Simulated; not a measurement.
## Geometry relaxation of Mo (part 1 of 3)

System: Mo (slab, 27 atoms in the cell).
Method: DFT PBE+D3(BJ), scalar-relativistic, plane waves, PAW, no spin polarisation.

The structure derives from an entry of the Crystallography Open Database. The input holds or restrains some coordinates. It belongs to a series of runs on one base structure; here: clean slab, lower planes held. Figures and captions count atoms from 1; the log counts them from 0 in places.

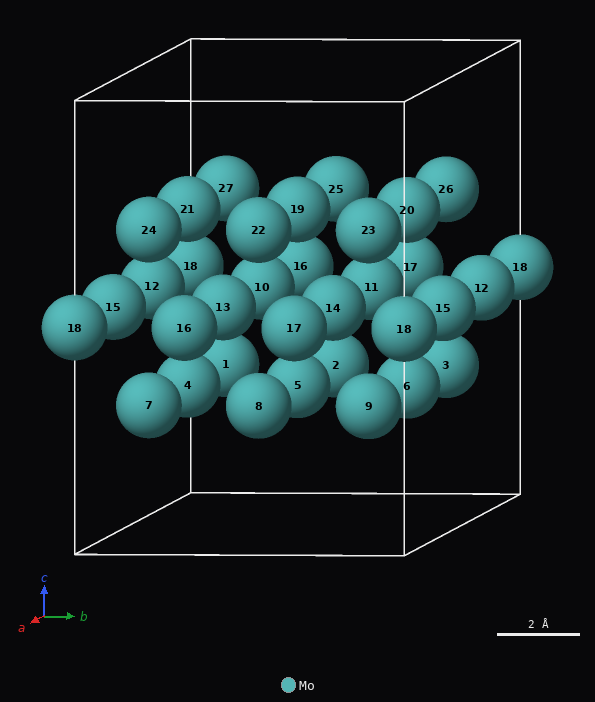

Fig. 1: The structure as given in the input (spheres-only view of the cell of the calculation, with the vacuum cut short, seen slightly off an axis; atoms are numbered from 1 in the order of the input). An atom can appear more than once, as a periodic image.

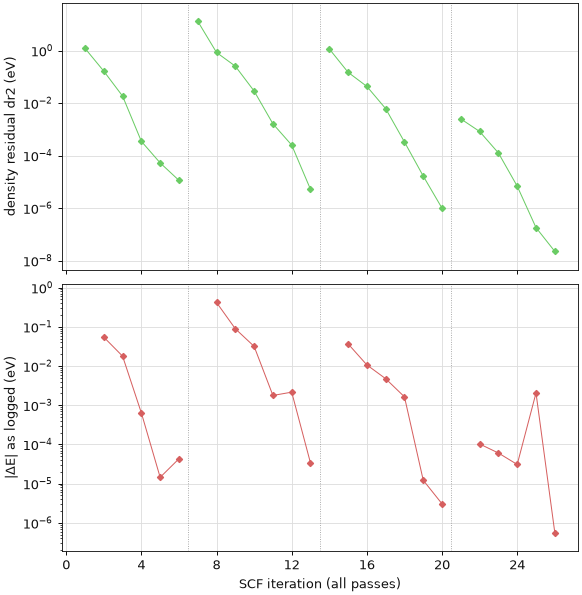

Fig. 2: Convergence of the self-consistent field: density residual dr2 and size of the energy change against the SCF iteration. The dotted lines part the SCF passes of the relaxation: geometry steps, rejected trials and re-solves on a re-selected basis. The passes take 6, 7, 7 and 6 iterations.

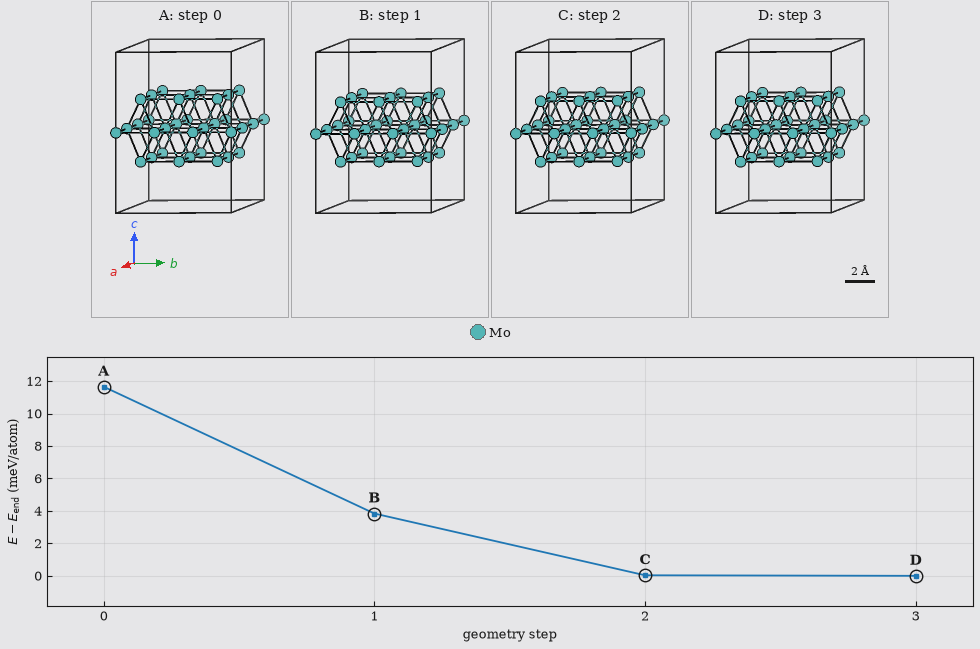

Fig. 3: Frames of the restrained relaxation (ball-and-stick view of the cell of the calculation, with the vacuum cut short, seen slightly off an axis) above the curves, on which the letters mark them (the first geometry is step 0 here and step 1 in the log).

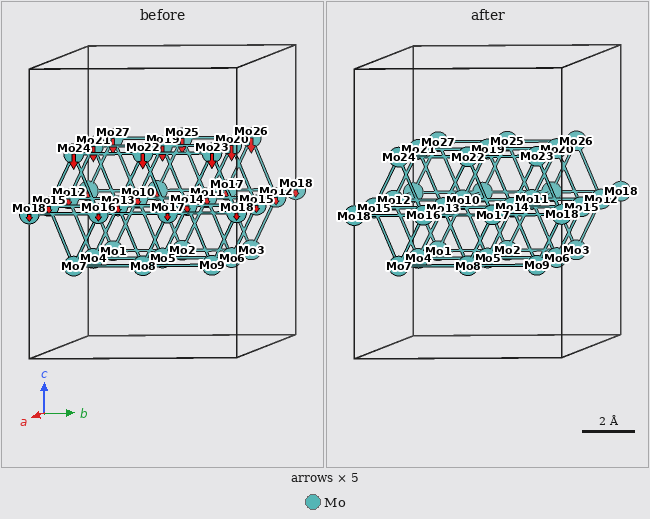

Fig. 4: Before (left) and after (right) the restrained relaxation, at one scale (ball-and-stick view of the cell of the calculation, with the vacuum cut short, seen slightly off an axis). The red arrows give the displacements, magnified 5 times. The largest moves, 0.13 Å, are those of 9 atoms (Mo19, Mo20, Mo21, Mo22 and others). The lattice vectors keep their values. Among the contacts that change: Mo10–Mo19 2.711 → 2.658 Å. The energy falls by 11.6 meV per atom in 3 geometry steps. The largest force component goes from 0.52 to 0.00076 eV/Å. (Atoms are counted from 1 in the order of the input.)

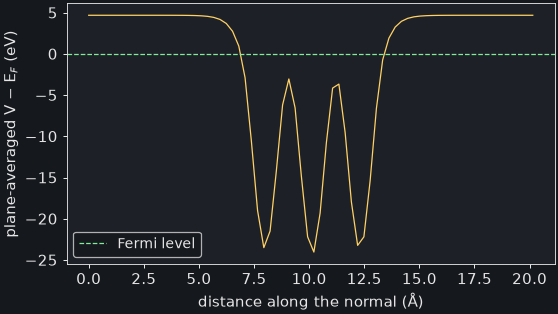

Fig. 5: Plane average of the electrostatic potential energy of an electron across the cell, from the Fermi level. The vacuum level lies 4.69 eV above the Fermi level.

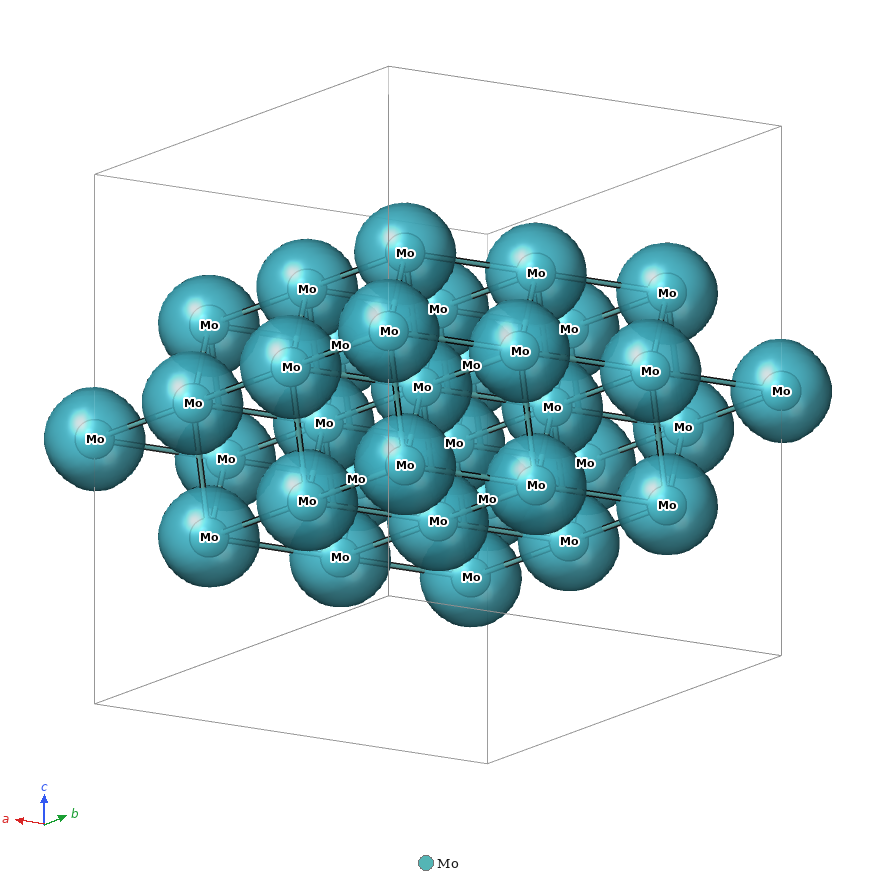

Fig. 6: Isosurface of the valence charge density (pseudo) at 0.8 e/Å³ (cyan), seen at an oblique angle. Sticks mark near contacts. At this value the density breaks into separate islands; it holds about 70 % of the electrons treated as valence (semicore included). It is pinched off along the Mo–Mo (2.66 Å) and Mo–Mo (2.71 Å) contacts. On the grid the lowest density along these lines, outside the cores, is 0.43 e/Å³ (Mo–Mo, 2.66 Å) and 0.4 e/Å³ (Mo–Mo, 2.71 Å). The plotted fields are those of the smooth pseudo-waves, so they aren't physical inside the PAW spheres.

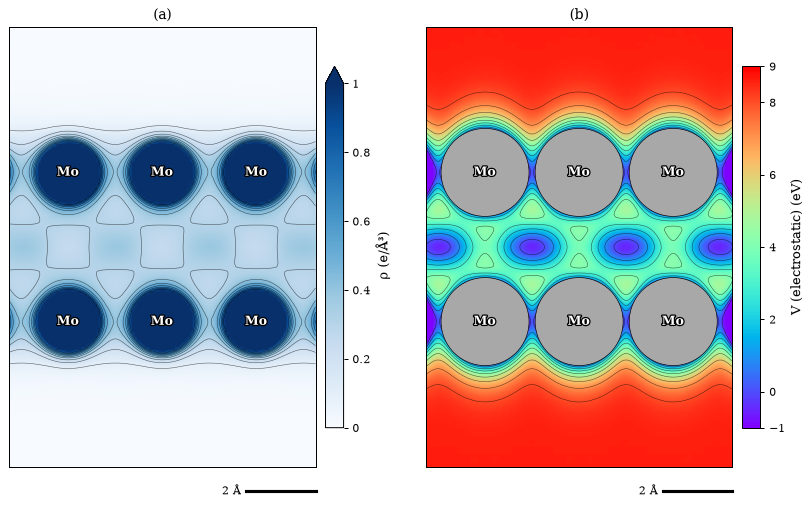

Fig. 7: (a) valence pseudo-density; (b) electrostatic potential (local pseudopotential plus Hartree) felt by an electron on the (100) plane of the calculation cell, a cut from vacuum to vacuum. Grey discs, where drawn, cover atomic cores. Mo–Mo (2.71 Å): the density is about 0.4 e/Å³ at the midpoint. The density dies away to nearly zero in the vacuum.

The input that produced these results follows, with the program's output.

Input file
```yaml
crystal:
  lattice:
    - [8.1325419176, 0.0, 0.0]
    - [-2.7108473059, 7.6674340509, 0.0]
    - [0.0, 0.0, 20.4267951133]
  atoms:
    - { symbol: Mo, position: [0.1666666667, 0.1666666667, 0.3916424459] }
    - { symbol: Mo, position: [0.1666666667, 0.5, 0.3916424459] }
    - { symbol: Mo, position: [0.1666666667, 0.8333333333, 0.3916424459] }
    - { symbol: Mo, position: [0.5, 0.1666666667, 0.3916424459] }
    - { symbol: Mo, position: [0.5, 0.5, 0.3916424459] }
    - { symbol: Mo, position: [0.5, 0.8333333333, 0.3916424459] }
    - { symbol: Mo, position: [0.8333333333, 0.1666666667, 0.3916424459] }
    - { symbol: Mo, position: [0.8333333333, 0.5, 0.3916424459] }
    - { symbol: Mo, position: [0.8333333333, 0.8333333333, 0.3916424459] }
    - { symbol: Mo, position: [0.3333333333, 0.3333333333, 0.5] }
    - { symbol: Mo, position: [0.3333333333, 0.6666666667, 0.5] }
    - { symbol: Mo, position: [0.3333333333, 0.0, 0.5] }
    - { symbol: Mo, position: [0.6666666667, 0.3333333333, 0.5] }
    - { symbol: Mo, position: [0.6666666667, 0.6666666667, 0.5] }
    - { symbol: Mo, position: [0.6666666667, 0.0, 0.5] }
    - { symbol: Mo, position: [0.0, 0.3333333333, 0.5] }
    - { symbol: Mo, position: [0.0, 0.6666666667, 0.5] }
    - { symbol: Mo, position: [0.0, 0.0, 0.5] }
    - { symbol: Mo, position: [0.5, 0.5, 0.6083575541] }
    - { symbol: Mo, position: [0.5, 0.8333333333, 0.6083575541] }
    - { symbol: Mo, position: [0.5, 0.1666666667, 0.6083575541] }
    - { symbol: Mo, position: [0.8333333333, 0.5, 0.6083575541] }
    - { symbol: Mo, position: [0.8333333333, 0.8333333333, 0.6083575541] }
    - { symbol: Mo, position: [0.8333333333, 0.1666666667, 0.6083575541] }
    - { symbol: Mo, position: [0.1666666667, 0.5, 0.6083575541] }
    - { symbol: Mo, position: [0.1666666667, 0.8333333333, 0.6083575541] }
    - { symbol: Mo, position: [0.1666666667, 0.1666666667, 0.6083575541] }
basis:
  ecutwfc: 420
kpoints:
  mp_grid: { grid: [3, 3, 1] }
hamiltonian:
  xc: pbe
  dispersion: d3bj
scf:
  occupations: { method: gaussian, width: 0.1 }
output:
  forces: true
  eigenvalues: true
  write_density: true
  write_potential: true
  elf: true
  volumetric_format: npy
relax:
  adjacent_minimum: "off"
  f_tol: 0.03
  max_steps: 70
  constraints: [{ sites: [0, 1, 2, 3, 4, 5, 6, 7, 8] }]
efield:
  axis: 3
  dipole_correction: true
  ramp_width: 0.04
```

Run as:
```bash
dft run input.yaml --threads 8 --pin off --max-ram 20480MiB --backend cpu --events-out ev --progress --plain --runs-dir out
```

The program's output
```
Engine: dft, x86_64-unknown-linux-gnu
Pseudopotentials: kind: paw
Pseudopotential: Mo, paw, valence charge 14, recommended cutoff 420 eV (normal), Mo.paw
Functional definition: PBE
  parameter kappa = 0.804
  parameter beta = 0.06672455060314922
  exchange = pbe_x(kappa = kappa, mu = beta*pi^2/3)
  correlation = pbe_c(beta = beta)
Crystal: 27 atoms, lattice volume = 1273.728 Å³
Basis set: ecut = 420 eV, 24913 PW (Γ), exchange–correlation on 120×120×288 points (8 copies of the dense FFT grid, shifted against one another)
Bands: 227, of which v1, the nominal top of the filled ones, is band 189 counted from 1 (188 counted from 0)
Symmetry: 36 space group operations
k-points: 4 of 9
Non-local potential: Mo, projectors of the file, l = 0: 3, l = 1: 2, l = 2: 2, l = 3: 1
PAW form: soft (Blöchl's): semilocal exchange-correlation on the pseudo side does not see the compensation charge
PAW one-centre angular grid: Mo, 590 points (default); XC on 64 Gauss nodes
Initial density: superposition of atomic densities (neutral atoms: chi_scale 0, normalization atom), corrected by the library's trained network
Initial wavefunctions: pseudopotential atomic-orbital guess
Functional: x = pbe(κ = 0.804, μ = 0.2195149727645171), c = pbe(β = 0.06672455060314922)
SCF iter   1: F=—  HF=-133802.572919 eV  |F-HF|=—  |Δ(HF+E_count)|=         —  Δρ=5.21e-3  dr2=1.22e0  ethr=1.77e-3  p=0.000 e·Å  D=6.35e-14 V/Å  ΔV_dip=-0.00 eV  dr2_dipole=8.33e-11  V_vac-E_F(+/−)=4.92/4.92 eV  ⟨swp⟩=10.2  Hψ=4621  notcnv=0
efield: sawtooth ramp at fractional position 0.9800 (placed from the atoms, in the widest stretch of the axis that holds none; the zero of the levels goes with the place), width 0.0400; the density the first Hamiltonian is built on has a dipole p = 0.000 e·Å; the dipole correction subtracts the counter field D = 6.35e-14 V/Å, which shifts the + side's vacuum level by -0.00 eV against the − side's; the planar-averaged density in the ramp window peaks in size at 3.2e-5 e/Å³
preconditioner: auto → LDOS  [metal: Δε(μ)=0.027 eV  Ē_g=3.642 eV  σ=0.100 eV  W_gap=0.15  n_scr=228 (ndim 8)  ℏωp=13.2 eV  f_vac=0.579  D(μ)=36.50/eV (n_scr^D=248)  β→1.0]
SCF iter   2: F=—  HF=-133802.518268 eV  |F-HF|=—  |Δ(HF+E_count)|=   5.47e-2  Δρ=2.57e-3  dr2=1.65e-1  ethr=3.22e-4  p=0.000 e·Å  D=6.89e-7 V/Å  ΔV_dip=-0.00 eV  dr2_dipole=4.11e-11  V_vac-E_F(+/−)=4.73/4.73 eV  ⟨swp⟩=2.0  Hψ=1337  notcnv=0  defer=68
SCF iter   3: F=—  HF=-133802.500354 eV  |F-HF|=—  |Δ(HF+E_count)|=   1.79e-2  Δρ=5.38e-4  dr2=1.85e-2  ethr=4.37e-5  p=0.000 e·Å  D=4.20e-7 V/Å  ΔV_dip=-0.00 eV  dr2_dipole=1.33e-10  V_vac-E_F(+/−)=4.75/4.75 eV  ⟨swp⟩=2.2  Hψ=1295  notcnv=0  defer=68
SCF iter   4: F=—  HF=-133802.500992 eV  |F-HF|=—  |Δ(HF+E_count)|=   6.38e-4  Δρ=1.53e-4  dr2=3.50e-4  ethr=4.90e-6  p=0.000 e·Å  D=4.71e-8 V/Å  ΔV_dip=-0.00 eV  dr2_dipole=5.83e-11  V_vac-E_F(+/−)=4.73/4.73 eV  ⟨swp⟩=3.5  Hψ=1589  notcnv=0  defer=23
SCF iter   5: F=—  HF=-133802.500978 eV  |F-HF|=—  |Δ(HF+E_count)|=   1.45e-5  Δρ=4.99e-5  dr2=5.28e-5  ethr=9.25e-8  p=-0.000 e·Å  D=-1.08e-7 V/Å  ΔV_dip=0.00 eV  dr2_dipole=4.27e-12  V_vac-E_F(+/−)=4.72/4.72 eV  ⟨swp⟩=2.5  Hψ=1494  notcnv=0  defer=23
SCF iter   6: F=-133802.501019 eV  HF=-133802.501021 eV  |F-HF|=2.16e-6  |Δ(HF+E_count)|=   4.32e-5  Δρ=2.47e-5  dr2=1.14e-5  ethr=5.95e-9  p=-0.000 e·Å  D=-6.30e-8 V/Å  ΔV_dip=0.00 eV  dr2_dipole=1.46e-13  V_vac-E_F(+/−)=4.72/4.72 eV  ⟨swp⟩=31.8  Hψ=10771  notcnv=0
SCF 1 converged in 6 iterations: F = -133802.501019 eV  dr2 = 1.14e-5
  greatest PAW one-centre occupation: 0.998 electrons in one spin orbital (limit 2), on the Mo atom at site 26 (counted from 0), in its partial waves of l = 0
relax step   1: F+E_penalty+E_count = -133802.50101885 eV  Δ(F+E_penalty+E_count) = +0.000e0 eV  max|allowed force component| = 5.167e-1 eV/Å  Δτ_max = 0.0000 Å  (6 SCF iters, dr2 threshold 2.25e-5 eV, accepted)
Initial density: handed on by an earlier stage of this run
Initial wavefunctions: those handed on with the density
SCF iter   1: F=—  HF=-133803.251489 eV  |F-HF|=—  |Δ(HF+E_count)|=         —  Δρ=1.54e-2  dr2=1.31e1  ethr=3.10e-3  p=0.000 e·Å  D=5.26e-6 V/Å  ΔV_dip=-0.00 eV  dr2_dipole=3.01e0  V_vac-E_F(+/−)=4.75/4.75 eV  ⟨swp⟩=5.2  Hψ=2263  notcnv=0  defer=13
efield: sawtooth ramp at fractional position 0.9800 (handed on by an earlier solve), width 0.0400; the density the first Hamiltonian is built on has a dipole p = 0.000 e·Å; the dipole correction subtracts the counter field D = 5.26e-6 V/Å, which shifts the + side's vacuum level by -0.00 eV against the − side's; the planar-averaged density in the ramp window peaks in size at 7.4e-6 e/Å³
preconditioner: auto → LDOS  [metal: Δε(μ)=0.048 eV  Ē_g=3.797 eV  σ=0.100 eV  W_gap=0.26  n_scr=228 (ndim 8)  ℏωp=13.2 eV  f_vac=0.589  D(μ)=29.78/eV (n_scr^D=190)  β→1.0]
SCF iter   2: F=—  HF=-133802.832620 eV  |F-HF|=—  |Δ(HF+E_count)|=   4.19e-1  Δρ=5.62e-3  dr2=8.48e-1  ethr=3.10e-3  p=0.055 e·Å  D=7.82e-3 V/Å  ΔV_dip=-0.16 eV  dr2_dipole=1.19e-2  V_vac-E_F(+/−)=4.54/4.70 eV  ⟨swp⟩=2.0  Hψ=1112  notcnv=0  defer=89
SCF iter   3: F=—  HF=-133802.743252 eV  |F-HF|=—  |Δ(HF+E_count)|=   8.94e-2  Δρ=2.73e-3  dr2=2.55e-1  ethr=2.24e-4  p=0.023 e·Å  D=3.23e-3 V/Å  ΔV_dip=-0.07 eV  dr2_dipole=1.58e-2  V_vac-E_F(+/−)=4.65/4.72 eV  ⟨swp⟩=3.0  Hψ=1685  notcnv=0  defer=91
SCF iter   4: F=—  HF=-133802.711496 eV  |F-HF|=—  |Δ(HF+E_count)|=   3.18e-2  Δρ=8.21e-4  dr2=2.88e-2  ethr=6.75e-5  p=0.023 e·Å  D=3.27e-3 V/Å  ΔV_dip=-0.07 eV  dr2_dipole=3.19e-3  V_vac-E_F(+/−)=4.65/4.71 eV  ⟨swp⟩=2.5  Hψ=1310  notcnv=0  defer=91
SCF iter   5: F=—  HF=-133802.709718 eV  |F-HF|=—  |Δ(HF+E_count)|=   1.78e-3  Δρ=1.85e-4  dr2=1.63e-3  ethr=7.62e-6  p=0.015 e·Å  D=2.17e-3 V/Å  ΔV_dip=-0.04 eV  dr2_dipole=5.32e-4  V_vac-E_F(+/−)=4.65/4.70 eV  ⟨swp⟩=2.2  Hψ=1179  notcnv=0  defer=91
SCF iter   6: F=—  HF=-133802.711881 eV  |F-HF|=—  |Δ(HF+E_count)|=   2.16e-3  Δρ=7.49e-5  dr2=2.52e-4  ethr=4.32e-7  p=0.015 e·Å  D=2.12e-3 V/Å  ΔV_dip=-0.04 eV  dr2_dipole=1.92e-5  V_vac-E_F(+/−)=4.66/4.70 eV  ⟨swp⟩=2.8  Hψ=1486  notcnv=0  defer=91
SCF iter   7: F=-133802.711923 eV  HF=-133802.711914 eV  |F-HF|=8.69e-6  |Δ(HF+E_count)|=   3.36e-5  Δρ=2.47e-5  dr2=5.20e-6  ethr=4.42e-9  p=0.013 e·Å  D=1.90e-3 V/Å  ΔV_dip=-0.04 eV  dr2_dipole=1.54e-7  V_vac-E_F(+/−)=4.66/4.70 eV  ⟨swp⟩=28.0  Hψ=10445  notcnv=0
SCF 2 converged in 7 iterations: F = -133802.711923 eV  dr2 = 5.20e-6
relax step   2: F+E_penalty+E_count = -133802.71192309 eV  Δ(F+E_penalty+E_count) = -2.109e-1 eV  max|allowed force component| = 4.121e-1 eV/Å  Δτ_max = 0.1956 Å  (7 SCF iters, dr2 threshold 1.67e-5 eV, accepted)
iter 1 solved again at ethr=2.87e-4 eV; its pass at ethr=3.10e-3 eV (dr2=1.09e0 eV) is discarded
```

Run time: a run of the PBE+D3(BJ) relaxation behind this (27 atoms in its input) took 68 s on 8 threads of Intel Xeon Platinum 8488C (Sapphire Rapids), with a peak memory of 4.7 GiB. The host was shared, and the program was a development build.
